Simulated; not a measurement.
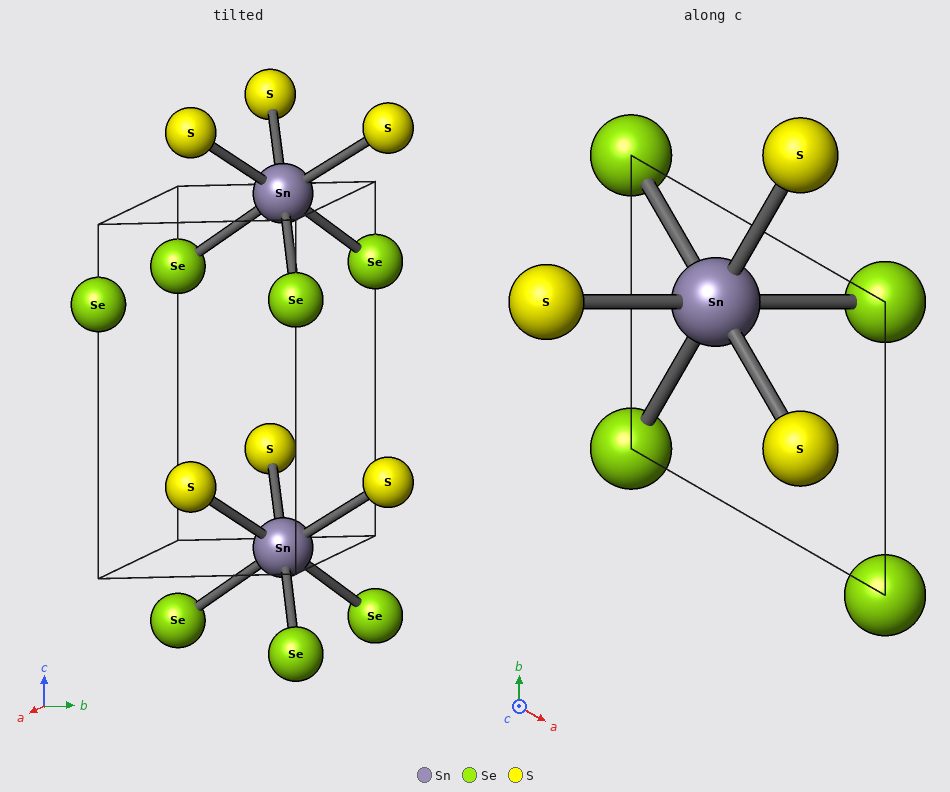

The figure gives a ball-and-stick picture of the atoms, viewed slightly off an axis and along the c axis. The conventional unit cell is drawn as a box. Some neighbours outside the box are added. Cell: a = 3.79 Å, b = 3.79 Å, c = 6.91 Å, α = 90.00°, β = 90.00°, γ = 120.00°.

The model was built from a structure listed in the Materials Project. Earlier steps of the study may have refined or changed the cell and positions. An electronic-structure calculation with the program was run on it.

> Summary of the structure:

Chemical formula SnSeS. Space group P3m1 (No. 156), lattice primitive hexagonal. The cell holds 3 atoms (1 Sn, 1 Se, 1 S), Z = 1. Each Sn atom is coordinated by three Se and three S in an octahedral arrangement (about 2.7 Å to Se, 2.6 Å to S). Se bonds to three Sn in a trigonal pyramidal arrangement at about 2.7 Å. S bonds to three Sn in a trigonal pyramidal arrangement at about 2.6 Å. The bonds build SnSeS layers parallel to (001).

Results below were computed with an electronic-structure code, DFT PBE, scalar-relativistic, plane waves, PAW; the settings were an energy cutoff of 420 eV, the zone sampled with 12×12×4 points, Gaussian smearing of 0.02 eV, no spin polarisation.

> What does the calculation say: metal or gapped?

A semiconductor at this level, with a gap of 0.92 eV, indirect.

> Give the Bader charge of each element.

Sn +1.39 e; Se -0.62 e; S -0.77 e.

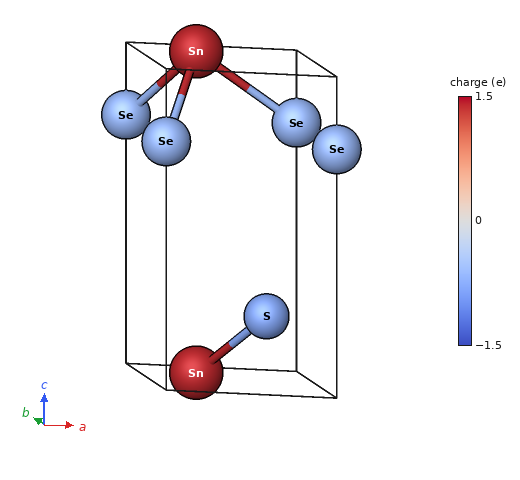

The atoms coloured by those charges. The run's cell of 3 atoms is drawn.

> Has the structure come to rest?

Yes. All forces vanish to within 0.01 eV/Å. The pressure is 0.0 GPa, close to zero.

Cost: the PBE single point behind this (3 atoms in its input) took 39 s of wall time on one thread of Intel Xeon 6975P-C (Granite Rapids), with a peak memory of 0.55 GiB. Command: `dft run input.yaml --threads 1 --pin off --max-ram 2560MiB --backend cpu --events-out ev --progress --plain --runs-dir out`. The host was shared with other jobs. The program was a development build.
